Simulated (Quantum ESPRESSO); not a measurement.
## BaZrO$_{3}$: 7 runs along one coordinate

System: BaZrO$_{3}$ (5 atoms in the cell).
Method: Kohn-Sham DFT of a periodic cell, PBEsol, GBRV 1.5 PBEsol, no spin polarisation (Quantum ESPRESSO 7.5).

The 7 runs differ only in the geometry, by an even scaling of the cell at fixed fractional positions. The structure derives from an entry of the Crystallography Open Database.

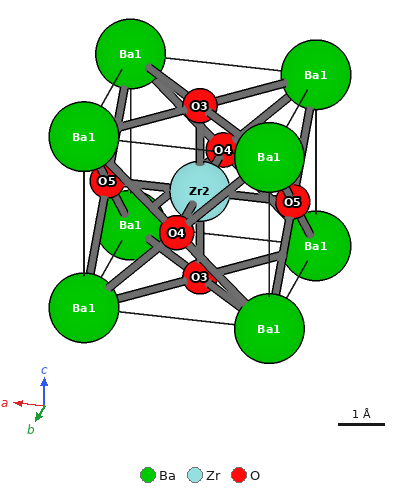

Figure 1. The structure of run 4 (ball-and-stick view of the cell of the calculation, seen at an oblique angle; atoms are numbered from 1 in the order of the input).

### Input of run 4
```
&CONTROL
  calculation = 'scf'
  prefix = 'pwscf'
  outdir = './tmp'
  pseudo_dir = './pseudo'
  tstress = .true.
  disk_io = 'nowf'
/
&SYSTEM
  ibrav = 0
  nat = 5
  ntyp = 3
  ecutwfc = 45
  ecutrho = 360
  nbnd = 28
  occupations = 'smearing'
  smearing = 'fd'
  degauss = 0.00367493
/
&ELECTRONS
  conv_thr = 1d-09
  electron_maxstep = 120
  mixing_beta = 0.5
/
ATOMIC_SPECIES
Ba   137.3270 ba_pbesol_v1.uspp.F.UPF
Zr    91.2240 zr_pbesol_v1.uspp.F.UPF
O     15.9990 o_pbesol_v1.2.uspp.F.UPF
CELL_PARAMETERS angstrom
   4.1913400000    0.0000000000    0.0000000000
   0.0000000000    4.1913400000    0.0000000000
   0.0000000000    0.0000000000    4.1913400000
ATOMIC_POSITIONS crystal
Ba     0.0000000000    0.0000000000    0.0000000000
Zr     0.5000000000    0.5000000000    0.5000000000
O      0.5000000000    0.5000000000    0.0000000000
O      0.5000000000    0.0000000000    0.5000000000
O      0.0000000000    0.5000000000    0.5000000000
K_POINTS automatic
6 6 6 0 0 0
```

Command:
```bash
OMP_NUM_THREADS=1 mpirun -n 2 pw.x -nk 2 -in pw.in > pw.out
```

Run 6 differs from it as follows:
```diff
-   4.1913400000    0.0000000000    0.0000000000
-   0.0000000000    4.1913400000    0.0000000000
-   0.0000000000    0.0000000000    4.1913400000
+   4.2464955356    0.0000000000    0.0000000000
+   0.0000000000    4.2464955356    0.0000000000
+   0.0000000000    0.0000000000    4.2464955356
```

### Results, with one run withheld

| run | volume per atom (Å³) | free energy per atom, from the lowest run given (meV) | pressure (GPa) | gap on the mesh (eV) |
| --- | --- | --- | --- | --- |
| 1 | 13.843 | 26.06 | 10.61 | 3.28 |
| 2 | 14.137 | 10.29 | 6.40 | 3.24 |
| 3 | 14.432 | 1.86 | 2.63 | 3.19 |
| 4 | 14.726 | 0.00 | −0.75 | 3.15 |
| 5 | 15.021 | 4.06 | −3.78 | 3.11 |
| 6 | 15.315 | ? | ? | ? |
| 7 | 15.610 | 27.44 | −8.94 | 3.02 |

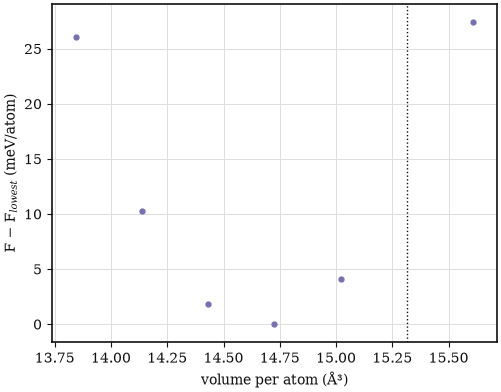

Figure 2. Free energy per atom of the runs given; the dotted line marks run 6.

What should run 6 give?

A cubic polynomial in V^(−2/3) (the Birch–Murnaghan form), fitted to the 6 runs given, misses them by at most 0.01 meV per atom. With x = V^(−2/3) − 0.16733 Å⁻², it reads F = −0.0026867 + 522.76 x + 6.043e+05 x² + 9.1701e+05 x³ (meV per atom). At run 6 it gives 13.37 meV per atom, and the run itself gives 13.38. The slope of the fit gives a pressure −dF/dV of −6.40 GPa there, and the run prints −6.50 GPa. The two needn't agree exactly: the fit is approximate, and the printed stress carries an error of its own. The fit has its minimum at 14.667 Å³ per atom, where V d²F/dV² gives 163 GPa: the bulk modulus at this level, since symmetry fixes the shape and the positions. The gap on the mesh goes, without turning, from 3.28 eV in run 1 to 3.02 eV in run 7; run 6 has 3.07 eV. These are gaps of this functional on this mesh, which can miss the band edges; they aren't the measured gap.

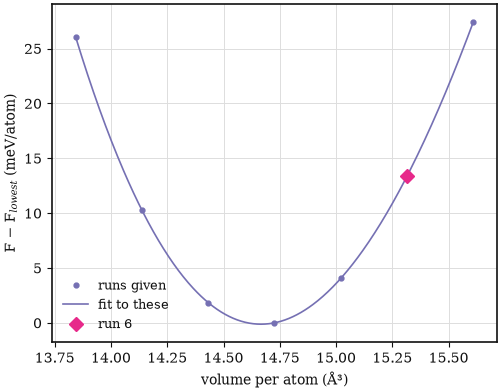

Figure 3. The fit and the withheld run.

### Some lines of the output (run 6)
```
[...]
     total energy              =    -266.59797417 Ry
     total energy              =    -266.77818262 Ry
     total energy              =    -266.78042557 Ry
     total energy              =    -266.78085064 Ry
     total energy              =    -266.78090225 Ry
     total energy              =    -266.78089679 Ry
     total energy              =    -266.78090134 Ry
     total energy              =    -266.78090145 Ry
     total energy              =    -266.78090148 Ry
     the Fermi energy is    10.9165 ev
!    total energy              =    -266.78090148 Ry
     The total energy is F=E-TS. E is the sum of the following terms:
     Computing stress (Cartesian axis) and pressure
          total   stress  (Ry/bohr**3)                   (kbar)     P=      -64.99
```

Notes on the run: negative rho.

Time and hardware: 7 timed runs behind this (PBEsol single point; inputs of 5 atoms) took 16 to 17 s of wall time each (median 16 s), on 2 MPI ranks of Intel Xeon 6975P-C (Granite Rapids). The hosts were shared, so the times are rough.
